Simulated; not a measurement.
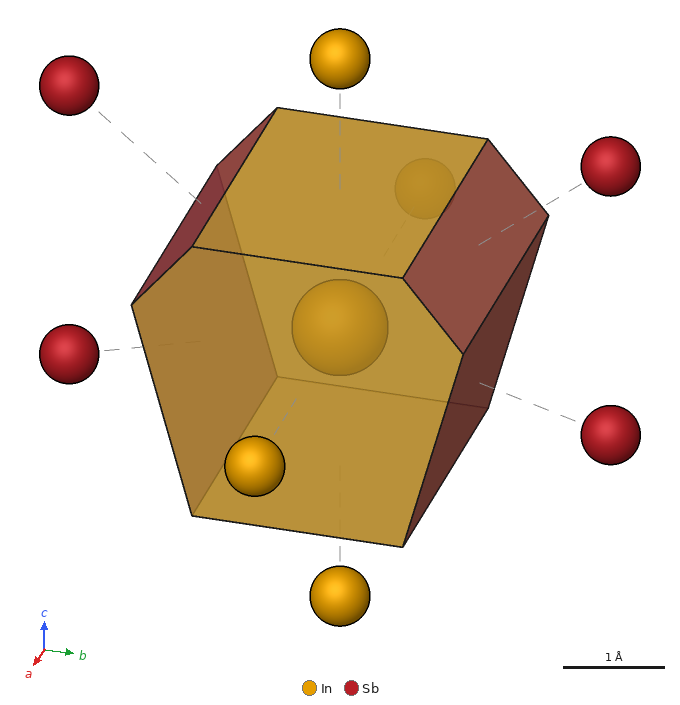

Voronoi–Dirichlet polyhedron, computed geometrically; every face belongs to one neighbour and no atomic radii are used. Central atom: In (1a) in InSb; faces take the colour of the neighbour behind them. Source: a calculation's input that goes back to an entry of the Crystallography Open Database (an earlier step may have relaxed or displaced it).

InSb, space group Pmm2 (No. 25), a = 2.919 Å, b = 5.618 Å, c = 3.066 Å, α = 90.00°, β = 90.00°, γ = 90.00°

| site | Wyckoff | x | y | z |
| --- | --- | --- | --- | --- |
| In | 1a | 0.0000 | 0.0000 | 0.0000 |
| Sb | 1b | 0.0000 | 0.5000 | 0.7500 |

> How many faces does the cell have, and of which kinds?

8 faces, index ⟨0,6,0,2⟩: topologically a hexagonal prism.

> What is the volume of this Voronoi cell?

25.1 Å³, equal to the mean volume per atom.

> Tabulate the neighbours by distance and solid angle.

```csv
neighbour,faces,distance (Å),solid angle (% of sphere)
Sb,2,2.91,29.6
In,2,2.92,33.7
In,2,3.07,26.2
Sb,2,3.63,10.5
```

Time and hardware: the calculation behind this (2 atoms in its input) needed 2.2 min (wall time) on one thread (processor not recorded). The program was a development build.
